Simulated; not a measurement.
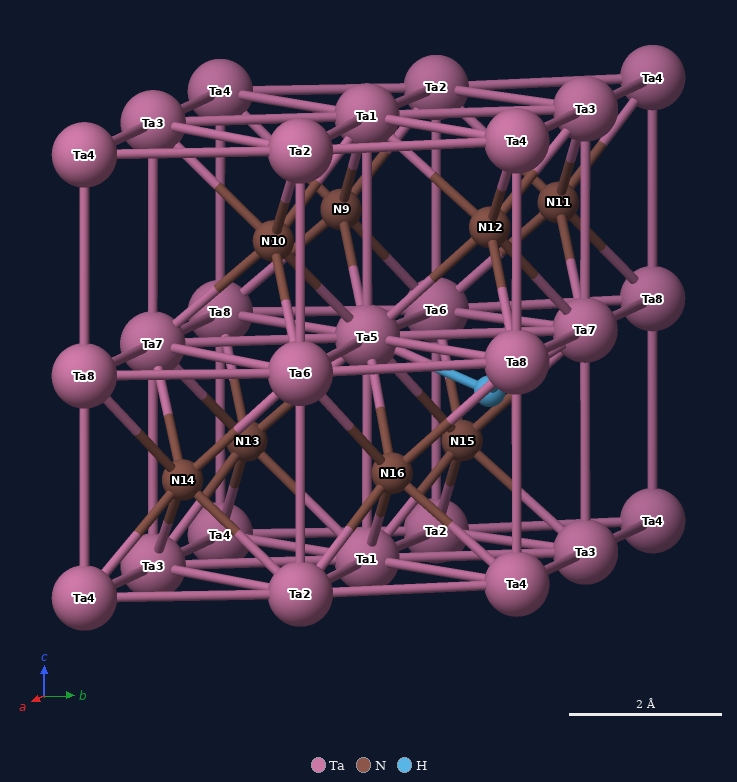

*The starting structure (ball-and-stick view of the cell of the calculation, seen slightly off an axis; atoms are numbered from 1 in the order of the input). An atom can appear more than once, as a periodic image.*

## Ta8HN8: nudged elastic band (part 1 of 2)

The run: nudged elastic band of Ta8HN8 (defect cell, 17 atoms in the cell). Method and program: DFT PBE, scalar-relativistic, plane waves, PAW, no spin polarisation.

The structure derives from an entry of the Crystallography Open Database. It belongs to a series of runs on one base structure; here: climbing-image band for the jump of H by 1.70 A. Figures and captions count atoms from 1; the log counts them from 0 in places.

### Output
```
Warning: neb: disabling space-group detection — the band's intermediate images generally break the endpoint symmetry, so no spatial operation reduces the k-mesh or symmetrises the density, except that a semilocal band can use its path's symmetry ahead of convergence; time reversal is kept, so that k and −k are solved as one point where they differ and the mesh holds both, and exact exchange and, on two spinor components, a DFT+U term hold to it where the run has them: on two components no moment then forms, and a state that bears one, which a typed moment (crystal.atoms[].spin; refused beside efield: under a hybrid functional) reaches, can lie lower, under hf by electronvolts; crystal.symmetry.detect: false (a key that needs symmetry detection or time reversal refuses this as the deck is read) with time_reversal: false beside it drops time reversal too
Engine: dft, x86_64-unknown-linux-gnu
Pseudopotentials: kind: paw
Pseudopotential: Ta, paw, valence charge 13, recommended cutoff 420 eV (normal), Ta.paw
Pseudopotential: N, paw, valence charge 5, recommended cutoff 420 eV (normal), N.paw
Pseudopotential: H, paw, valence charge 1, recommended cutoff 420 eV (normal), H.paw
Functional definition: PBE
  parameter kappa = 0.804
  parameter beta = 0.06672455060314922
  exchange = pbe_x(kappa = kappa, mu = beta*pi^2/3)
  correlation = pbe_c(beta = beta)
parallel-image band execution: 4 concurrent image workers
NEB image 0
Crystal: 17 atoms, lattice volume = 174.356 Å³
Basis set: ecut = 420 eV, 3391 PW (Γ), exchange–correlation on 80×80×80 points (8 copies of the dense FFT grid, shifted against one another)
Bands: 90, of which v1, the nominal top of the filled ones, is band 73 counted from 1 (72 counted from 0)
Symmetry: 1 space group operations
k-points: 50 of 100 (time reversal used)
Non-local potential: Ta, projectors of the file, l = 0: 3, l = 1: 2, l = 2: 2, l = 3: 1
Non-local potential: N, projectors of the file, l = 0: 2, l = 1: 2, l = 2: 1
Non-local potential: H, projectors of the file, l = 0: 2, l = 1: 1
PAW form: soft (Blöchl's): semilocal exchange-correlation on the pseudo side does not see the compensation charge
PAW one-centre angular grid: Ta, 590 points (default); XC on 64 Gauss nodes
PAW one-centre angular grid: N, 110 points (default); XC on 64 Gauss nodes
PAW one-centre angular grid: H, 110 points (default); XC on 64 Gauss nodes
Initial density: superposition of atomic densities (neutral atoms: chi_scale 0, normalization atom), corrected by the library's trained network
Initial wavefunctions: pseudopotential atomic-orbital guess
Functional: x = pbe(κ = 0.804, μ = 0.2195149727645171), c = pbe(β = 0.06672455060314922)
SCF iter   1: F=—  HF=-82559.170650 eV  |F-HF|=—  |Δ(HF+E_count)|=         —  Δρ=8.71e-3  dr2=1.32e-1  ethr=1.77e-3  ⟨swp⟩=5.1  Hψ=17245  notcnv=0  defer=22
preconditioner: auto → Kerker (q_TF=auto, 2.646 Å⁻¹)  [metal: Δε(μ)=0.075 eV  Ē_g=9.549 eV  σ=0.100 eV  W_gap=0.40  n_scr=58 (ndim 8)  ℏωp=25.3 eV  f_vac=0.000  D(μ)=4.94/eV (n_scr^D=28)]
SCF iter   2: F=—  HF=-82559.151015 eV  |F-HF|=—  |Δ(HF+E_count)|=   1.96e-2  Δρ=4.80e-3  dr2=3.61e-2  ethr=9.13e-5  ⟨swp⟩=1.1  Hψ=5212  notcnv=0  defer=34
SCF iter   3: F=—  HF=-82559.143457 eV  |F-HF|=—  |Δ(HF+E_count)|=   7.56e-3  Δρ=1.56e-3  dr2=5.73e-3  ethr=2.49e-5  ⟨swp⟩=2.1  Hψ=5294  notcnv=0  defer=34
SCF iter   4: F=—  HF=-82559.142174 eV  |F-HF|=—  |Δ(HF+E_count)|=   1.28e-3  Δρ=4.32e-4  dr2=3.76e-4  ethr=3.95e-6  ⟨swp⟩=2.0  Hψ=6053  notcnv=0  defer=34
SCF iter   5: F=—  HF=-82559.142113 eV  |F-HF|=—  |Δ(HF+E_count)|=   6.06e-5  Δρ=1.72e-4  dr2=7.21e-5  ethr=2.59e-7  ⟨swp⟩=2.0  Hψ=5896  notcnv=0  defer=34
SCF iter   6: F=—  HF=-82559.142157 eV  |F-HF|=—  |Δ(HF+E_count)|=   4.38e-5  Δρ=5.00e-5  dr2=5.21e-6  ethr=4.97e-8  ⟨swp⟩=2.0  Hψ=5729  notcnv=0  defer=34
SCF iter   7: F=—  HF=-82559.142157 eV  |F-HF|=—  |Δ(HF+E_count)|=   2.95e-7  Δρ=2.88e-5  dr2=1.60e-6  ethr=3.59e-9  ⟨swp⟩=2.0  Hψ=6060  notcnv=0  defer=34
SCF iter   8: F=-82559.142157 eV  HF=-82559.142157 eV  |F-HF|=4.74e-8  |Δ(HF+E_count)|=   2.65e-7  Δρ=4.87e-6  dr2=7.97e-8  ethr=6.90e-11  ⟨swp⟩=3.0  Hψ=16480  notcnv=0
SCF 1 converged in 8 iterations: F = -82559.142157 eV  dr2 = 7.97e-8
  greatest PAW one-centre occupation: 0.999 electrons in one spin orbital (limit 2), on the Ta atom at site 1 (counted from 0), in its partial waves of l = 0
NSCF: frozen V_eff on 50 k-points
NEB image 6
SCF iter   1: F=—  HF=-82559.170651 eV  |F-HF|=—  |Δ(HF+E_count)|=         —  Δρ=8.71e-3  dr2=1.32e-1  ethr=1.77e-3  ⟨swp⟩=5.2  Hψ=17241  notcnv=0  defer=21
SCF iter   2: F=—  HF=-82559.151008 eV  |F-HF|=—  |Δ(HF+E_count)|=   1.96e-2  Δρ=4.80e-3  dr2=3.61e-2  ethr=9.13e-5  ⟨swp⟩=1.1  Hψ=5212  notcnv=0  defer=34
SCF iter   3: F=—  HF=-82559.143453 eV  |F-HF|=—  |Δ(HF+E_count)|=   7.56e-3  Δρ=1.56e-3  dr2=5.72e-3  ethr=2.49e-5  ⟨swp⟩=2.1  Hψ=5294  notcnv=0  defer=34
SCF iter   4: F=—  HF=-82559.142171 eV  |F-HF|=—  |Δ(HF+E_count)|=   1.28e-3  Δρ=4.32e-4  dr2=3.76e-4  ethr=3.95e-6  ⟨swp⟩=2.0  Hψ=6053  notcnv=0  defer=34
SCF iter   5: F=—  HF=-82559.142116 eV  |F-HF|=—  |Δ(HF+E_count)|=   5.53e-5  Δρ=1.72e-4  dr2=7.19e-5  ethr=2.59e-7  ⟨swp⟩=2.0  Hψ=5880  notcnv=0  defer=34
SCF iter   6: F=—  HF=-82559.142157 eV  |F-HF|=—  |Δ(HF+E_count)|=   4.10e-5  Δρ=5.00e-5  dr2=5.22e-6  ethr=4.96e-8  ⟨swp⟩=2.0  Hψ=5727  notcnv=0  defer=34
SCF iter   7: F=—  HF=-82559.142157 eV  |F-HF|=—  |Δ(HF+E_count)|=   2.94e-7  Δρ=2.88e-5  dr2=1.60e-6  ethr=3.60e-9  ⟨swp⟩=2.0  Hψ=6060  notcnv=0  defer=34
SCF iter   8: F=-82559.142157 eV  HF=-82559.142157 eV  |F-HF|=4.71e-8  |Δ(HF+E_count)|=   2.65e-7  Δρ=4.87e-6  dr2=7.94e-8  ethr=6.90e-11  ⟨swp⟩=3.0  Hψ=16469  notcnv=0
SCF 2 converged in 8 iterations: F = -82559.142157 eV  dr2 = 7.94e-8
[... from here on the iterations of each SCF are left out, up to the last one ...]
NSCF: frozen V_eff on 50 k-points
NEB end point (image 0): max|allowed force component| = 7.719e-3 eV/Å (the criterion of neb.relax_end_points is 1.000e-2)
NEB end point (image 6): max|allowed force component| = 7.719e-3 eV/Å (the criterion of neb.relax_end_points is 1.000e-2)
NEB image 1
preconditioner: auto → Kerker (q_TF=auto, 2.646 Å⁻¹)  [metal: Δε(μ)=0.021 eV  Ē_g=9.539 eV  σ=0.100 eV  W_gap=0.12  n_scr=58 (ndim 8)  ℏωp=25.3 eV  f_vac=0.000  D(μ)=5.08/eV (n_scr^D=28)]
SCF 3 converged in 9 iterations: F = -82558.892433 eV  dr2 = 1.11e-8
NEB image 2
preconditioner: auto → Kerker (q_TF=auto, 2.646 Å⁻¹)  [metal: Δε(μ)=0.048 eV  Ē_g=9.526 eV  σ=0.100 eV  W_gap=0.27  n_scr=58 (ndim 8)  ℏωp=25.3 eV  f_vac=0.000  D(μ)=5.06/eV (n_scr^D=28)]
SCF 4 converged in 9 iterations: F = -82558.285374 eV  dr2 = 1.11e-8
NEB image 3
preconditioner: auto → Kerker (q_TF=auto, 2.646 Å⁻¹)  [metal: Δε(μ)=0.084 eV  Ē_g=9.518 eV  σ=0.100 eV  W_gap=0.44  n_scr=58 (ndim 8)  ℏωp=25.3 eV  f_vac=0.000  D(μ)=4.97/eV (n_scr^D=28)]
SCF 5 converged in 9 iterations: F = -82557.894488 eV  dr2 = 7.67e-9
NEB image 4
SCF 6 converged in 9 iterations: F = -82558.285374 eV  dr2 = 1.12e-8
NEB image 5
SCF 7 converged in 9 iterations: F = -82558.892433 eV  dr2 = 1.11e-8
NEB iter   1: max|band force component| = 6.702e-1 eV/Å  barrier→ = 1.2477 eV  barrier← = 1.2477 eV  Δτ_max = 0.0317 Å  (61 SCF iters)
NEB image 1
Initial density: handed on by an earlier stage of this run
Initial wavefunctions: those handed on with the density
preconditioner: auto → Kerker (q_TF=auto, 2.646 Å⁻¹)  [metal: Δε(μ)=0.026 eV  Ē_g=9.527 eV  σ=0.100 eV  W_gap=0.15  n_scr=58 (ndim 8)  ℏωp=25.3 eV  f_vac=0.000  D(μ)=5.58/eV (n_scr^D=40)]
SCF 8 converged in 7 iterations: F = -82558.907269 eV  dr2 = 8.81e-8
NEB image 2
preconditioner: auto → Kerker (q_TF=auto, 2.646 Å⁻¹)  [metal: Δε(μ)=0.040 eV  Ē_g=9.518 eV  σ=0.100 eV  W_gap=0.22  n_scr=58 (ndim 8)  ℏωp=25.3 eV  f_vac=0.000  D(μ)=5.55/eV (n_scr^D=28)]
SCF 9 converged in 8 iterations: F = -82558.314253 eV  dr2 = 5.25e-8
NEB image 3
preconditioner: auto → Kerker (q_TF=auto, 2.646 Å⁻¹)  [metal: Δε(μ)=0.055 eV  Ē_g=9.515 eV  σ=0.100 eV  W_gap=0.30  n_scr=58 (ndim 8)  ℏωp=25.3 eV  f_vac=0.000  D(μ)=5.20/eV (n_scr^D=28)]
SCF 10 converged in 8 iterations: F = -82557.922303 eV  dr2 = 4.31e-8
NEB image 4
SCF 11 converged in 8 iterations: F = -82558.314253 eV  dr2 = 5.25e-8
NEB image 5
SCF 12 converged in 7 iterations: F = -82558.907269 eV  dr2 = 8.81e-8
NEB iter   2: max|band force component| = 2.394e-1 eV/Å  barrier→ = 1.2199 eV  barrier← = 1.2199 eV  CI = image 3  Δτ_max = 0.0090 Å  (38 SCF iters)
[... from here on the SCF iterations and repeated set-up lines of each step are left out, up to the last step ...]
NEB image 1
SCF 13 converged in 7 iterations: F = -82558.912231 eV  dr2 = 1.31e-8
NEB image 2
SCF 14 converged in 7 iterations: F = -82558.320836 eV  dr2 = 2.84e-8
NEB image 3
SCF 15 converged in 7 iterations: F = -82557.931067 eV  dr2 = 5.81e-8
NEB image 4
SCF 16 converged in 7 iterations: F = -82558.320836 eV  dr2 = 2.84e-8
NEB image 5
SCF 17 converged in 7 iterations: F = -82558.912231 eV  dr2 = 1.32e-8
NEB iter   3: max|band force component| = 8.259e-2 eV/Å  barrier→ = 1.2111 eV  barrier← = 1.2111 eV  CI = image 3  Δτ_max = 0.0037 Å  (35 SCF iters)
NEB image 1
SCF 18 converged in 5 iterations: F = -82558.912597 eV  dr2 = 2.75e-8
NEB image 2
SCF 19 converged in 5 iterations: F = -82558.321320 eV  dr2 = 5.58e-8
NEB image 3
SCF 20 converged in 6 iterations: F = -82557.932062 eV  dr2 = 1.59e-8
NEB image 4
SCF 21 converged in 5 iterations: F = -82558.321320 eV  dr2 = 5.57e-8
NEB image 5
SCF 22 converged in 5 iterations: F = -82558.912597 eV  dr2 = 2.75e-8
NEB iter   4: max|band force component| = 5.359e-2 eV/Å  barrier→ = 1.2101 eV  barrier← = 1.2101 eV  CI = image 3  Δτ_max = 0.0066 Å  (26 SCF iters)
NEB image 1
preconditioner: auto → Kerker (q_TF=auto, 2.646 Å⁻¹)  [metal: Δε(μ)=0.031 eV  Ē_g=9.528 eV  σ=0.100 eV  W_gap=0.17  n_scr=58 (ndim 8)  ℏωp=25.3 eV  f_vac=0.000  D(μ)=5.34/eV (n_scr^D=28)]
SCF 23 converged in 4 iterations: F = -82558.912491 eV  dr2 = 8.11e-8
NEB image 2
preconditioner: auto → Kerker (q_TF=auto, 2.646 Å⁻¹)  [metal: Δε(μ)=0.044 eV  Ē_g=9.522 eV  σ=0.100 eV  W_gap=0.25  n_scr=58 (ndim 8)  ℏωp=25.3 eV  f_vac=0.000  D(μ)=5.36/eV (n_scr^D=28)]
SCF 24 converged in 6 iterations: F = -82558.321069 eV  dr2 = 2.23e-8
NEB image 3
preconditioner: auto → Kerker (q_TF=auto, 2.646 Å⁻¹)  [metal: Δε(μ)=0.061 eV  Ē_g=9.522 eV  σ=0.100 eV  W_gap=0.33  n_scr=58 (ndim 8)  ℏωp=25.3 eV  f_vac=0.000  D(μ)=4.99/eV (n_scr^D=28)]
SCF 25 converged in 6 iterations: F = -82557.932742 eV  dr2 = 8.38e-8
NEB image 4
SCF 26 converged in 6 iterations: F = -82558.321069 eV  dr2 = 2.24e-8
NEB image 5
iter 1 solved again at ethr=6.50e-8 eV; its pass at ethr=3.10e-3 eV (dr2=9.42e-5 eV) is discarded
SCF iter   1: F=—  HF=-82558.912506 eV  |F-HF|=—  |Δ(HF+E_count)|=         —  Δρ=1.67e-4  dr2=9.03e-5  ethr=6.50e-8  ⟨swp⟩=2.0  Hψ=17568  notcnv=0
SCF iter   2: F=—  HF=-82558.912502 eV  |F-HF|=—  |Δ(HF+E_count)|=   4.31e-6  Δρ=1.01e-4  dr2=3.63e-5  ethr=6.23e-8  ⟨swp⟩=1.1  Hψ=4505  notcnv=0
SCF iter   3: F=—  HF=-82558.912492 eV  |F-HF|=—  |Δ(HF+E_count)|=   1.02e-5  Δρ=1.77e-5  dr2=8.94e-7  ethr=2.50e-8  ⟨swp⟩=2.0  Hψ=6378  notcnv=0
SCF iter   4: F=-82558.912491 eV  HF=-82558.912491 eV  |F-HF|=3.35e-8  |Δ(HF+E_count)|=   1.30e-7  Δρ=7.63e-6  dr2=8.12e-8  ethr=6.90e-11  ⟨swp⟩=5.0  Hψ=15358  notcnv=0
SCF 27 converged in 4 iterations: F = -82558.912491 eV  dr2 = 8.12e-8
NEB image 1
NSCF: frozen V_eff on 50 k-points
NEB image 2
NSCF: frozen V_eff on 50 k-points
NEB image 4
NSCF: frozen V_eff on 50 k-points
NEB image 5
NSCF: frozen V_eff on 50 k-points
NEB image 3
NSCF: frozen V_eff on 50 k-points
the search or the solves at the SCF's close may have found levels that the self-consistency loop had missed (the run counts none). By its estimate they hold under 1e-12 electrons; where the run keeps them, the occupations were computed again with them
the band table was solved once a step of the walk had ended and its energy, with any forces and stress, was formed, with the checks that follow a solve (18824 applications of the Hamiltonian). They found nothing against the state; the energy, forces and stress were not computed again (output.eigenvalues in the input reference)
NEB iter   5: max|band force component| = 2.743e-2 eV/Å  barrier→ = 1.2094 eV  barrier← = 1.2094 eV  CI = image 3  Δτ_max = 0.0000 Å  (26 SCF iters)
```

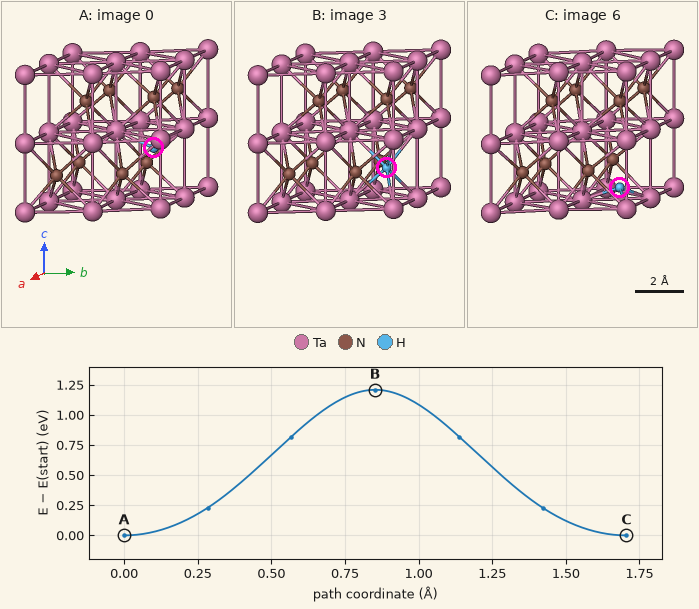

*Images of the last band (counted from 0; ball-and-stick, simulation cell, seen slightly off an axis), with the moving atom and its periodic copies ringed, above the energy along the path; the line is a cubic interpolation that uses the forces.*

The highest image is number 3, 1.209 eV above the start and 1.209 eV above the end (the climbing image); start and end have the same energy. The path is 1.71 Å long, and H17 moves most (1.70 Å). The band converged in 5 iterations.

```
SCF converged after 6 iterations
Free energy (F): -82557.932742 eV
Harris-Foulkes:  -82557.932743 eV  (|F-HF|=5.69e-8)
Internal energy: -82557.907665 eV  (E = F + TS)
E sigma→0 (E₀):  -82557.920204 eV
Entropy (-TS):   -0.025078 eV (-1.475 meV/atom)
Fermi energy:    20.323693 eV
--- Per-component energies (eV) ---
  E_band       = -407.860811
  E_kinetic    = 4012.911534
  E_local      = -4809.826671  (includes V_loc(G=0)·N_el)
  E_nonlocal   = 482.817106
  E_hartree    = 1620.031038
  E_xc         = -2249.063734
  E_vxc        = -2271.524169  (∫ρ·V_xc dr)
  E_paw        = -68194.636939  (= ΣΔE_a)
  E_vpaw       = -1062.302027  (= ΣTr[D̂ρ^β])
  E_aug_tail   = 0.000838  (compensation charges beyond the density's cutoff)
  E_ewald      = -13420.140838
  E_smearing   = -0.025078  (= −TS)
  E_closure    = 0.000000  (closes the sum)
  Σ components = -82557.932742   (vs F -82557.932742, Δ=0.00e0)
--- Forces (eV/Å), atoms counted from 1 ---
  atom   1  Ta     0.00348493     0.00199606    -0.00131786
  atom   2  Ta     0.00001319     0.00002092     0.01256062
  atom   3  Ta    -0.00350831     0.00200331    -0.00141675
  atom   4  Ta    -0.00000653    -0.00405552    -0.00153037
  atom   5  Ta     0.00348508     0.00199615     0.00131775
  atom   6  Ta     0.00001326     0.00002106    -0.01256072
  atom   7  Ta    -0.00350845     0.00200324     0.00141668
  atom   8  Ta    -0.00000664    -0.00405559     0.00153034
  atom   9  N      0.00408561    -0.00227693     0.00000035
  atom  10  N      0.00003583     0.00468083     0.00000033
  atom  11  N     -0.00407100    -0.00230884     0.00000033
  atom  12  N     -0.00002092    -0.00004071     0.00000034
  atom  13  N     -0.00002736    -0.00004878    -0.00000030
  atom  14  N      0.00015140     0.00012938    -0.00000037
  atom  15  N      0.00004686    -0.00008746    -0.00000039
  atom  16  N     -0.00006739     0.00013464    -0.00000030
  atom  17  H     -0.00009946    -0.00011176     0.00000022
  max |Σ_I F_I| component: 1.18e-7 eV/Å
--- Band table (eV; the first three rows and the last of 50) ---
  k-point 0: bands = ["-48.2409", "-48.2064", "-48.1625", "-48.1533", "-48.1533", "-48.1300", "-48.1208", "-48.1208", "-15.4456", "-15.4219", "-15.4219", "-15.3513", "-15.2995", "-15.2898", "-15.2898", "-15.0970", "-15.0839", "-15.0839", "-14.6546", "-14.5824", "-14.5824", "-14.5686", "-14.5222", "-14.5222", "-14.4978", "-14.4972", "-14.4777", "-14.4777", "-14.3314", "-14.3314", "-14.2735", "-14.2735", "2.3906", "3.8723", "3.8723", "4.0127", "4.6389", "5.3848", "5.3849", "5.5403", "9.8804", "11.0171", "11.3237", "11.3237", "12.5787", "12.5787", "12.6405", "13.6189", "14.4529", "14.4529", "14.6864", "14.6864", "14.7817", "15.3349", "15.3349", "15.3630", "15.6681", "15.6682", "15.7187", "16.4190", "16.6634", "16.6634", "17.0198", "17.0198", "17.0245", "17.0970", "17.7998", "17.7998", "17.8594", "18.1208", "18.1209", "20.2022", "20.2022", "20.7187", "20.7187", "21.5148", "22.1772", "23.1787", "23.1787", "23.2253", "23.8576", "24.0444", "24.0444", "24.0726", "24.0726", "24.2688", "24.9853", "24.9853", "25.0636", "25.2697"]
```

Time and hardware: the PBE path search behind this (17 atoms in its input) needed 6.8 min of wall time on 4 threads of Intel Xeon 6975P-C (Granite Rapids), with a peak memory of 3.2 GiB. The command was `dft run input.yaml --threads 4 --pin off --max-ram 10240MiB --backend cpu --events-out ev --progress --plain --runs-dir out`. The host was shared, and the program was a development build.
